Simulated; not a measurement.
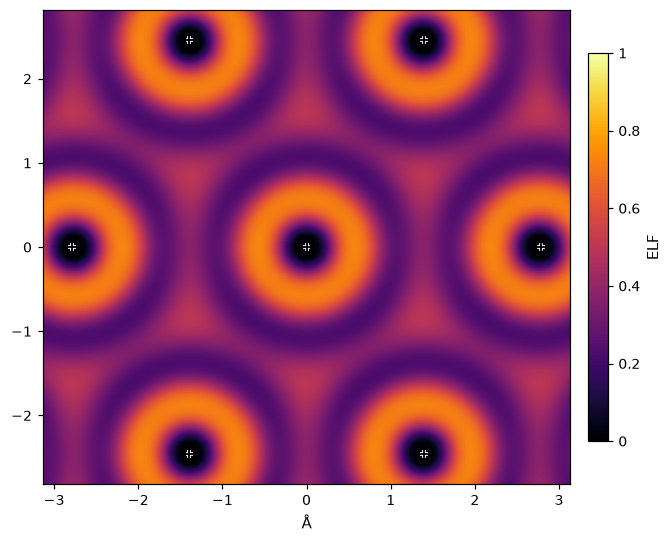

The electron localisation function on a plane through atoms (crosses mark nuclei in the plane).

The calculation used DFT r2SCAN, scalar-relativistic, plane waves, PAW.

Candidates:
A. ZrPbO$_{3}$, a = 4.15 Å, b = 4.15 Å, c = 4.34 Å, α = 90.00°, β = 90.00°, γ = 90.00°. Space group P4/mmm; a structure from a database of computed crystals, not necessarily the ambient phase; changed on purpose from its base cell (strain -0.015 along x and y, +0.030 along z, atoms carried along); computed pressure about −5 GPa in this cell.
B. W, a = 2.78 Å, b = 2.78 Å, c = 4.06 Å, α = 90.00°, β = 90.00°, γ = 90.00°. Space group I4/mmm; changed on purpose from its base cell (strain -0.030 along x and y, +0.000 along z, atoms carried along); computed pressure about 9 GPa in this cell.

Which candidate gave the map?

Answer. Candidate B: W on the (011) plane of the conventional cell, which holds W. W–W (2.78 Å): the ELF is about 0.35 at the midpoint. W–W (2.83 Å): the ELF is about 0.35 at the midpoint.

Of two timed runs behind this (r2SCAN single point), the shorter needed 25 s of wall time and the longer 36 s, on one thread of Intel Xeon at 2.5 GHz (Skylake/Cascade Lake). The hosts were shared with other jobs. The program was a development build.
